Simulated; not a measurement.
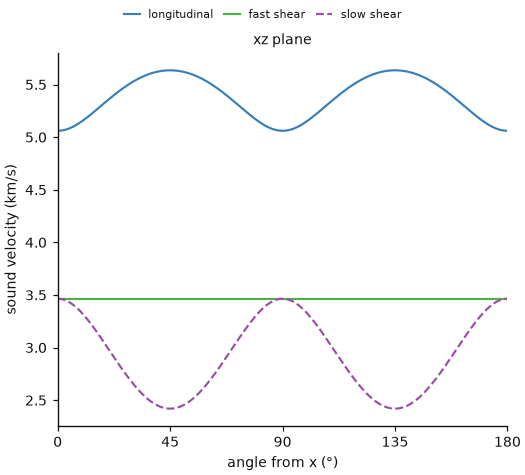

Method: elastic stress-strain coefficients at zero temperature from small strains of the given cell, Voigt order xx yy zz yz xz xy, Cartesian axes of the cell vectors; plane waves with PAW datasets, Γ-centred k mesh. Level: PBEsol, no spin polarisation.

wave cutoff 420 eV; k mesh 12×12×12; occupations Fermi–Dirac; smearing width 0.15 eV; ions relaxed; strain amplitude 0.005.

Starting cell:
```xyz
4
Lattice="3.8975 0.0000 0.0000 0.0000 3.8975 0.0000 0.0000 0.0000 3.8975" Properties=species:S:1:pos:R:3 pbc="T T T"
Hf    0.0000    0.0000    0.0000
Rh    0.0000    1.9487    1.9487
Rh    1.9487    0.0000    1.9487
Rh    1.9487    1.9487    0.0000
```

Sound velocities against the direction of travel in the xz plane, from the elastic constants and the density for HfRh₃, space group Pm-3m (No. 221).

Along x the longitudinal wave runs at 5.06 km/s and the transverse ones at 3.47 and 3.47 km/s, the same along y and z; along x + y they run at 5.64, 3.47 and 2.42 km/s (density 13.7 g/cm³). Over all directions E runs from 216 to 402 GPa, a ratio of 1.86. E is 216 GPa along x, y and z alike, and 402 GPa along the body diagonal x + y + z. The Hill averages are K = 243 GPa and G = 123 GPa, Poisson's ratio 0.28; K/G = 1.98, above Pugh's empirical 1.75, a sign of ductile behaviour in a metal.

Keep in mind: metal sensitive to the k mesh.

The PBEsol elastic-constant run behind this (4 atoms in its input) took 2.9 min on one thread of Arm Neoverse V2, with a peak memory of 0.85 GiB. Launch command: `dft run input.yaml --threads 1 --pin off --max-ram 3072MiB --backend cpu --events-out ev --progress --plain --runs-dir out`. The host was shared, and the program was a development build.
